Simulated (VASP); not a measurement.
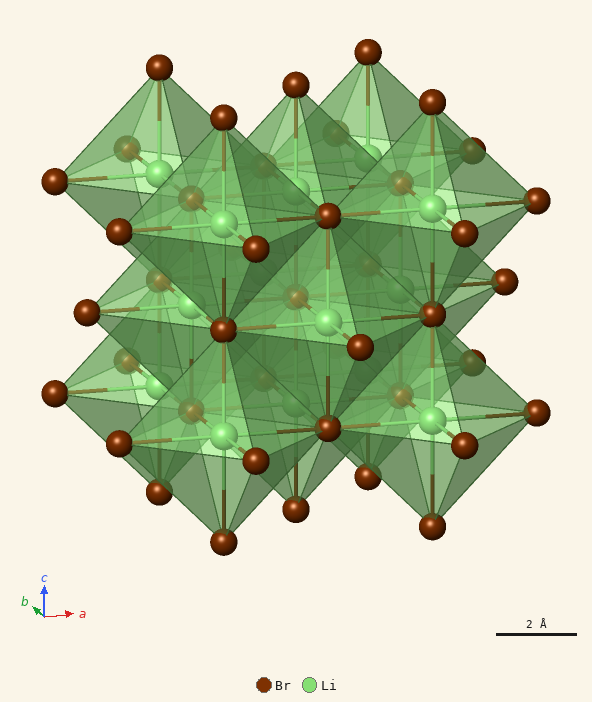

*The structure (polyhedral view of the cell 4 times as large as that of the calculation, set on its symmetry axes, seen slightly off an axis; polyhedra are completed across the faces of the cell).*

**Run report: LiBr, polarization calculation**

The run: polarization calculation of LiBr (Fm-3m, 2 atoms in the cell). Method and program: Kohn-Sham DFT of a periodic cell, revPBE with D3(BJ), VASP PAW PBE potentials, recommended, no spin polarisation (VASP 6.6.1).

The structure derives from an entry of the Crystallography Open Database.

OSZICAR:
```
N       E                     dE             d eps       ncg     rms          rms(c)
DAV:   1     0.450493685432E+02    0.45049E+02   -0.41244E+03   522   0.102E+03
DAV:   2    -0.398535300051E+01   -0.49035E+02   -0.48237E+02   669   0.153E+02
DAV:   3    -0.623735607843E+01   -0.22520E+01   -0.22481E+01   655   0.384E+01
DAV:   4    -0.628622618151E+01   -0.48870E-01   -0.48822E-01   795   0.584E+00
DAV:   5    -0.628694718864E+01   -0.72101E-03   -0.72097E-03   666   0.514E-01    0.199E+00
DAV:   6    -0.625865160495E+01    0.28296E-01   -0.74000E-02   591   0.166E+00    0.127E+00
DAV:   7    -0.626645285131E+01   -0.78012E-02   -0.54396E-02   666   0.161E+00    0.464E-01
DAV:   8    -0.627053390654E+01   -0.40811E-02   -0.84094E-03   553   0.756E-01    0.720E-02
DAV:   9    -0.627057375658E+01   -0.39850E-04   -0.18847E-04   711   0.126E-01    0.380E-02
DAV:  10    -0.627064032806E+01   -0.66571E-04   -0.14172E-04   543   0.102E-01    0.159E-02
DAV:  11    -0.627064945390E+01   -0.91258E-05   -0.81740E-06   762   0.233E-02    0.478E-03
DAV:  12    -0.627065171008E+01   -0.22562E-05   -0.58196E-07   591   0.682E-03    0.447E-03
DAV:  13    -0.627065024565E+01    0.14644E-05   -0.23123E-07   679   0.398E-03    0.346E-04
DAV:  14    -0.627065024654E+01   -0.88835E-09   -0.46203E-09   297   0.681E-04
   1 F= -.72143817E+01 E0= -.72143817E+01  d E =0.000000E+00
```

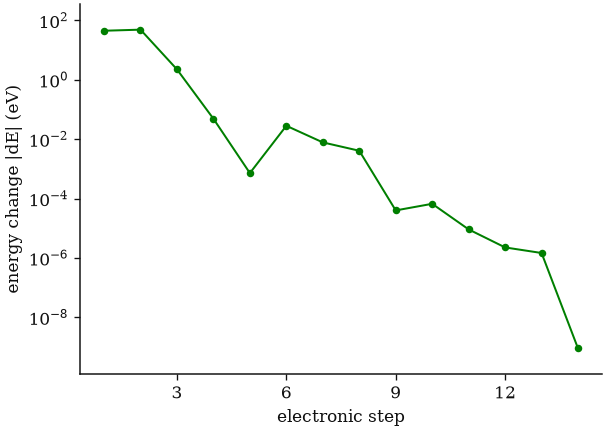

*Convergence of the self-consistent field: energy change |dE| against the electronic step.*

It takes 14 electronic steps. The density is held fixed in the first few steps, and dE rises again when its update begins.

Parts of OUTCAR:
```
SYSTEM = LiBr
   PREC = Accurate
   ENCUT = 520
   EDIFF = 1E-7
   ISMEAR = -4
   LREAL = .False.
   LASPH = .True.
   NELM = 60
   ISIF = 2
   GGA = RE
   IVDW = 12
 IVDW          = 12
 VDW_S6        =  1.00000000  s6, scaling of the dipole-dipole dispersion
 VDW_S8        =  2.35500002  s8, scaling of the dipole-quadrupole dispersion
 VDW_A1        =  0.52380002  a1, scaling of the critical radii
 VDW_A2        =  3.50160003  a2, offset of the critical radii
 VDW_RADIUS    = 50.20216178  two-body interaction cutoff (in Angstroms)
 VDW_CNRADIUS  = 21.16708996  CN, coordination number cutoff (in Angstroms)

 ion  position               nearest neighbor table
   1  0.500  0.500  0.500-
   2  0.000  0.000  0.000-

  LATTYP: Found a face centered cubic cell.
 ALAT       =     5.5013000000

  Lattice vectors:

 A1 = (   0.0000000000,   2.7506500000,   2.7506500000)
 A2 = (   2.7506500000,   0.0000000000,   2.7506500000)
 A3 = (   2.7506500000,   2.7506500000,   0.0000000000)

Analysis of symmetry for initial positions (statically):
=====================================================================
 Subroutine PRICEL returns:
 Original cell was already a primitive cell.

 Routine SETGRP: Setting up the symmetry group for a
 face centered cubic supercell.

 Subroutine GETGRP returns: Found 48 space group operations
 (whereof 48 operations were pure point group operations)
 out of a pool of 48 trial point group operations.

The static configuration has the point symmetry O_h .

Analysis of symmetry for dynamics (positions and initial velocities):
=====================================================================
 Subroutine PRICEL returns:
 Original cell was already a primitive cell.

 Routine SETGRP: Setting up the symmetry group for a
 face centered cubic supercell.

 Subroutine GETGRP returns: Found 48 space group operations
 (whereof 48 operations were pure point group operations)
 out of a pool of 48 trial point group operations.

The dynamic configuration has the point symmetry O_h .

 Subroutine INISYM returns: Found 48 space group operations
 (whereof 48 operations are pure point group operations),
 and found     1 'primitive' translations

----------------------------------------------------------------------------------------

                                     Primitive cell

  volume of cell :      41.6233

  direct lattice vectors                    reciprocal lattice vectors
     0.000000000  2.750650000  2.750650000    -0.181775217  0.181775217  0.181775217
     2.750650000  0.000000000  2.750650000     0.181775217 -0.181775217  0.181775217
     2.750650000  2.750650000  0.000000000     0.181775217  0.181775217 -0.181775217

  length of vectors
     3.890006535  3.890006535  3.890006535     0.314843911  0.314843911  0.314843911

  position of ions in fractional coordinates (direct lattice)
     0.500000000  0.500000000  0.500000000
     0.000000000  0.000000000  0.000000000

  ion indices of the primitive-cell ions
   primitive index   ion index
                 1           1
                 2           2

----------------------------------------------------------------------------------------

 KPOINTS: Automatic mesh

Automatic generation of k-mesh.
 Grid dimensions read from file:
 generate k-points for:    8    8    8

 Generating k-lattice:

  Cartesian coordinates                     Fractional coordinates (reciprocal lattice)
    -0.022721902  0.022721902  0.022721902     0.125000000  0.000000000  0.000000000
     0.022721902 -0.022721902  0.022721902     0.000000000  0.125000000  0.000000000
     0.022721902  0.022721902 -0.022721902     0.000000000  0.000000000  0.125000000

  Length of vectors
     0.039355489  0.039355489  0.039355489

  Shift w.r.t. Gamma in fractional coordinates (k-lattice)
     0.000000000  0.000000000  0.000000000

 TETIRR: Found     76 inequivalent tetrahedra from     3072

 Subroutine IBZKPT returns following result:
 ===========================================

 Found     29 irreducible k-points:

 Following reciprocal coordinates:
            Coordinates               Weight
  0.000000  0.000000  0.000000      1.000000
  0.125000  0.000000  0.000000      8.000000
  0.250000  0.000000  0.000000      8.000000
  0.375000  0.000000  0.000000      8.000000
  0.500000  0.000000  0.000000      4.000000
  0.125000  0.125000  0.000000      6.000000
  0.250000  0.125000  0.000000     24.000000
  0.375000  0.125000  0.000000     24.000000
  0.500000  0.125000  0.000000     24.000000
 -0.375000  0.125000  0.000000     24.000000
 -0.250000  0.125000  0.000000     24.000000
 -0.125000  0.125000  0.000000     12.000000
  0.250000  0.250000  0.000000      6.000000
  0.375000  0.250000  0.000000     24.000000
  0.500000  0.250000  0.000000     24.000000
 -0.375000  0.250000  0.000000     24.000000
 -0.250000  0.250000  0.000000     12.000000
  0.375000  0.375000  0.000000      6.000000
  0.500000  0.375000  0.000000     24.000000
 -0.375000  0.375000  0.000000     12.000000
  0.500000  0.500000  0.000000      3.000000
  0.375000  0.250000  0.125000     24.000000
  0.500000  0.250000  0.125000     48.000000
 -0.375000  0.250000  0.125000     24.000000
 [... further k-points ...]
   k-points           NKPTS =     29   k-points in BZ     NKDIM =     29   number of bands    NBANDS=      9
   number of dos      NEDOS =    301   number of ions     NIONS =      2
   total plane-waves  NPLWV =  27000
   dimension x,y,z NGX =    30 NGY =   30 NGZ =   30
   dimension x,y,z NGXF=    60 NGYF=   60 NGZF=   60
   ions per type =               1   1
   NGX,Y,Z   is equivalent  to a cutoff of  12.82, 12.82, 12.82 a.u.
   NGXF,Y,Z  is equivalent  to a cutoff of  25.64, 25.64, 25.64 a.u.
 SYSTEM =  LiBr
   PREC   = accura    normal or accurate (medium, high low for compatibility)
   ISTART =      0    job   : 0-new  1-cont  2-samecut
   ICHARG =      2    charge: 1-file 2-atom 10-const
   ISPIN  =      1    spin polarized calculation?
   LNONCOLLINEAR =      F non collinear calculations
   LSORBIT =      F    spin-orbit coupling
   LASPH  =      T    aspherical Exc in radial PAW
   ENCUT  =  520.0 eV  38.22 Ry    6.18 a.u.   7.23  7.23  7.23*2*pi/ulx,y,z
   NELM   =     60;   NELMIN=  2; NELMDL= -5     # of ELM steps
   EDIFF  = 0.1E-06   stopping-criterion for ELM
   LREAL  =      F    real-space projection
   EDIFFG = 0.1E-05   stopping-criterion for IOM
   NSW    =      0    number of steps for IOM
   IBRION =     -1    ionic relax: 0-MD 1-quasi-New 2-CG
   NFREE  =      0    steps in history (QN), initial steepest desc. (CG)
   ISIF   =      2    stress and relaxation
   ISYM   =      2    0-nonsym 1-usesym 2-fastsym
   POTIM  = 0.5000    time-step for ionic-motion
   TEBEG  =    0.0;   TEEND  =   0.0 temperature during run
   PSTRESS=    0.0 pullay stress
   NELECT =      10.0000    total number of electrons
   NUPDOWN=      -1.0000    fix difference up-down
   EMIN   =  10.00;   EMAX   =-10.00  energy-range for DOS
   EFERMI =   0.00;   METHOD = LEGACY
   ISMEAR =    -4;   SIGMA  =   0.10  broadening in eV -4-tet -1-fermi 0-gaus
   EFERMI_NEDOS =   21; number of points for ismear=-14 and -15
   IALGO  =     38    algorithm
   IMIX   =      4    mixing-type and parameters
     AMIX     =   0.40;   BMIX     =  1.00
     AMIX_MAG =   1.60;   BMIX_MAG =  1.00
  volume/ion in A,a.u.               =      20.81       140.44
  Fermi-wavevector in a.u.,A,eV,Ry     =   1.017723  1.923217 14.092366  1.035760
  Thomas-Fermi vector in A             =   2.151140
   LORBIT       =      0    0 simple, 1 ext, 2 COOP (PROOUT), +10 PAW based schemes
   GGA     = RE    functional components
   LHFCALC =     F    Hartree Fock is set to
   AEXX    =    0.0000 exact exchange contribution
   IVDW    =    12    specifies the selected vdW correction
   LEPSILON=     F    determine dielectric tensor
   LRPA    =     F    only Hartree local field effects (RPA)
   LRPA       =     F
 non-spin polarized calculation
 Fermi weights with tetrahedron method witout Bloechl corrections
  energy-cutoff  :      520.00
  volume of cell :       41.62
 maximum number of plane-waves:      1139
 NGX is ok and might be reduce to    30
   NGX = 15   NGY = 15   NGZ = 15

 number of electron      10.0000002 magnetization

 Free energy of the ion-electron system (eV)
  ---------------------------------------------------
  ext. energy  EPLUGINS =         0.00000000
  ---------------------------------------------------
  free energy    TOTEN  =        -6.27065025 eV

  energy without entropy =       -6.27065025  energy(sigma->0) =       -6.27065025

 E-fermi :   0.4203     XC(G=0):  -8.2450     alpha+bet : -8.6306

 val. band max:        0.3916950870   @ k =   0.0000   0.0000   0.0000
 cond. band min:       5.5207701031   @ k =   0.0000   0.0000   0.0000
 fundamental gap:      5.1290750161
 Fermi energy:         0.4203147976

 k-point     1 :       0.0000    0.0000    0.0000
  band No.  band energies     occupation
      1     -44.2103      2.00000
      2     -13.0078      2.00000
      3       0.3917      2.00000
      4       0.3917      2.00000
      5       0.3917      2.00000
      6       5.5208      0.00000
      7      10.9621      0.00000
      8      10.9621      0.00000
      9      10.9621      0.00000

 k-point     2 :       0.1250    0.0000    0.0000
  band No.  band energies     occupation
      1     -44.2101      2.00000
      2     -12.9448      2.00000
      3      -0.1782      2.00000
      4       0.3495      2.00000
      5       0.3495      2.00000
      6       6.0370      0.00000
      7      10.2559      0.00000
      8      10.8228      0.00000
      9      10.8228      0.00000

 k-point     3 :       0.2500    0.0000    0.0000
  band No.  band energies     occupation
      1     -44.2097      2.00000
      2     -12.7854      2.00000
      3      -1.2520      2.00000
      4       0.2533      2.00000
      5       0.2533      2.00000
      6       6.5296      0.00000
      7       9.7241      0.00000
      8       9.7241      0.00000
      9      10.2523      0.00000

 k-point     4 :       0.3750    0.0000    0.0000
  band No.  band energies     occupation
      1     -44.2094      2.00000
      2     -12.6141      2.00000
      3      -2.1199      2.00000
      4       0.1644      2.00000
      5       0.1644      2.00000
      6       6.3296      0.00000
      7       8.9165      0.00000
      8       8.9165      0.00000
      9      11.5291      0.00000

 k-point     5 :       0.5000    0.0000    0.0000
  band No.  band energies     occupation
      1     -44.2092      2.00000
      2     -12.5392      2.00000
      3      -2.4455      2.00000
      4       0.1295      2.00000
      5       0.1296      2.00000
      6       6.1772      0.00000
      7       8.6389      0.00000
      8       8.6389      0.00000
      9      12.3262      0.00000

 [... the levels of 18 k-points are left out ...]

 k-point    24 :      -0.3750    0.2500    0.1250
  band No.  band energies     occupation
      1     -44.2091      2.00000
      2     -12.4492      2.00000
      3      -2.1665      2.00000
      4      -0.9255      2.00000
      5      -0.2080      2.00000
      6       7.5961      0.00000
      7       8.4099      0.00000
      8       9.7457      0.00000
      9      11.1964      0.00000

 [... further k-points ...]

------------------------ aborting loop because EDIFF is reached ----------------------------------------

            Ionic dipole moment: p[ion]=(   -19.25455   -19.25455   -19.25455 ) |e| Angst

 Total electronic dipole moment: p[elc]=(     0.00000     0.00000     0.00000 ) |e| Angst

 Edisp (eV)   -0.94373

 E8    (eV) :    -0.6428

  FORCE on cell =-STRESS in cart. coord.  units (eV):
  Direction    XX          YY          ZZ          XY          YZ          ZX
  --------------------------------------------------------------------------------------
  -------------------------------------------------------------------------------------
  Total      -0.62803    -0.62803    -0.62803    -0.00000     0.00000     0.00000
  in kB     -24.17426   -24.17426   -24.17426    -0.00000     0.00000     0.00000
  external pressure =      -24.17 kB  Pullay stress =        0.00 kB

 VOLUME and BASIS-vectors are now :
 -----------------------------------------------------------------------------
  energy-cutoff  :      520.00
  volume of cell :       41.62
      direct lattice vectors                 reciprocal lattice vectors
     0.000000000  2.750650000  2.750650000    -0.181775217  0.181775217  0.181775217
     2.750650000  0.000000000  2.750650000     0.181775217 -0.181775217  0.181775217
     2.750650000  2.750650000  0.000000000     0.181775217  0.181775217 -0.181775217

 POSITION                                       TOTAL-FORCE (eV/Angst)
 -----------------------------------------------------------------------------------
      2.75065      2.75065      2.75065         0.000000      0.000000      0.000000
      0.00000      0.00000      0.00000         0.000000      0.000000     -0.000000
 -----------------------------------------------------------------------------------
    total drift:                               -0.000000     -0.000000      0.000000

  FREE ENERGIE OF THE ION-ELECTRON SYSTEM (eV)
  ---------------------------------------------------
  free  energy   TOTEN  =        -7.2143817223 eV

  energy  without entropy=       -7.2143817223  energy(sigma->0) =       -7.21438172
```

CONTCAR:
```
LiBr
   1.00000000000000
     0.0000000000000000    2.7506499999999998    2.7506499999999998
     2.7506499999999998    0.0000000000000000    2.7506499999999998
     2.7506499999999998    2.7506499999999998    0.0000000000000000
  Br              Li
     1     1
Direct
     0.5000000000000000    0.5000000000000000    0.5000000000000000
     0.0000000000000000    0.0000000000000000    0.0000000000000000

  0.00000000E+00  0.00000000E+00  0.00000000E+00
  0.00000000E+00  0.00000000E+00  0.00000000E+00
```

The run was set up as follows.

INCAR:
```
SYSTEM = LiBr
PREC = Accurate
ENCUT = 520
EDIFF = 1E-7
ISMEAR = -4
SIGMA = 0.1
LREAL = .False.
LASPH = .True.
NELM = 60
ALGO = Normal
ISIF = 2
LWAVE = .False.
LCHARG = .False.
GGA = RE
IVDW = 12
LCALCPOL = .True.
```

KPOINTS:
```
Automatic mesh
0
Gamma
  8 8 8
  0 0 0
```

POSCAR:
```
LiBr
1.0
    0.0000000000      2.7506500000      2.7506500000
    2.7506500000      0.0000000000      2.7506500000
    2.7506500000      2.7506500000      0.0000000000
Br Li
1 1
Direct
    0.5000000000      0.5000000000      0.5000000000
    0.0000000000      0.0000000000      0.0000000000
```

Launched with:
```bash
cat potpaw_PBE.64/Br/POTCAR potpaw_PBE.64/Li_sv/POTCAR > POTCAR
mpirun -np 1 vasp_std > vasp.out
```

Summary:

- outcome: converged
- space group (tolerance 0.01 Å): Fm-3m (225)
- electrons treated: 10
- dispersion energy: −0.9437 eV
- Fermi energy of the self-consistent step: 0.420 eV
- hardware: 1 thread of Intel Xeon (Emerald Rapids), 360 GiB of memory available, shared host
- wall time: 28 s
- peak memory: 0.2 GiB

Settings chosen away from the usual ones: ISMEAR set to -4; SIGMA set to 0.1.
